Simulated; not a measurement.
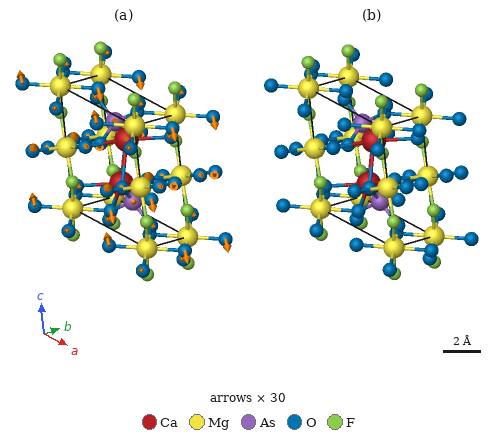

The structure of crystalline CaMgAsO₄F (built on the database structure type) before (left) and after (right) a relaxation, at one scale. The orange arrows give the displacements (the part carried along by the change of the cell is left out), 30 times their true length.

A ball-and-stick model of the cell of the calculation, seen slightly off an axis.

Computed with an electronic-structure code, DFT, r2SCAN, plane waves, PAW.

Input
```yaml
crystal:
  lattice:
    - [3.4003570953, -4.5190371984, 0.0002459177]
    - [3.4003570953, 4.5190371984, 0.0002459177]
    - [-2.8771963929, 0.0, 6.5989449248]
  atoms:
    - { symbol: Ca, position: [0.3314285104, 0.6685714896, 0.25] }
    - { symbol: Ca, position: [0.6685714896, 0.3314285104, 0.75] }
    - { symbol: Mg, position: [0.0, 0.0, 0.0] }
    - { symbol: Mg, position: [0.0, 0.0, 0.5] }
    - { symbol: As, position: [0.6775078799, 0.3224921201, 0.25] }
    - { symbol: As, position: [0.3224921201, 0.6775078799, 0.75] }
    - { symbol: O, position: [0.3806929251, 0.2615272692, 0.0796333174] }
    - { symbol: O, position: [0.7384727308, 0.6193070749, 0.4203666826] }
    - { symbol: O, position: [0.1037737751, 0.6718394921, 0.8798814061] }
    - { symbol: O, position: [0.3281605079, 0.8962262249, 0.6201185939] }
    - { symbol: O, position: [0.8962262249, 0.3281605079, 0.1201185939] }
    - { symbol: O, position: [0.6718394921, 0.1037737751, 0.3798814061] }
    - { symbol: O, position: [0.6193070749, 0.7384727308, 0.9203666826] }
    - { symbol: O, position: [0.2615272692, 0.3806929251, 0.5796333174] }
    - { symbol: F, position: [0.0817593562, 0.9182406438, 0.25] }
    - { symbol: F, position: [0.9182406438, 0.0817593562, 0.75] }
kpoints:
  mp_grid: { grid: [4, 4, 4] }
hamiltonian:
  xc: r2scan
scf:
  occupations: { method: fermi_dirac, width: 0.02 }
relax:
  f_tol: 0.005
  cell: {}
```

Question: What changed between the two?

Answer: After 5 accepted moves (6 points after the start) the energy has fallen by 0.143 eV per cell of the calculation. The largest force component goes from 0.42 to 0.0019 eV/Å. Pressure: −5.32 GPa at the start and 0.02 GPa at the end. At 1 point the geometry stayed and the basis and grid were re-selected for the new cell (energy shift of 5.3 meV per cell of the calculation at most each time). The largest moves relative to the cell, 0.029 Å, are those of O7, O8, O13 and O14. O8 goes along [1 −1 1]. Largest moves by element: O 0.029 Å, As 0.010 Å, Ca 0.007 Å. F and Mg stay in place. The volume changes by −4.3 %, with a = b 5.655 → 5.587 Å (−1.2 %), c 7.199 → 7.065 Å (−1.9 %), α 103.9° → 103.8°, β 103.9° → 103.8°, γ 106.1° → 106.3°. Near-neighbour distances that change, for instance: Ca1–O11 2.458 → 2.417 Å, Ca1–O10 2.673 → 2.634 Å, Mg3–F15 1.946 → 1.912 Å, Mg3–O11 2.148 → 2.119 Å. The space group stays C2/c (No. 15).

Cost: the r2SCAN relaxation behind this (16 atoms in its input) took 52 s of wall time on one NVIDIA H100 GPU, with 2 threads of AMD EPYC 7R13 (Zen 3). The host was shared, so the time is rough. The program was a development build.
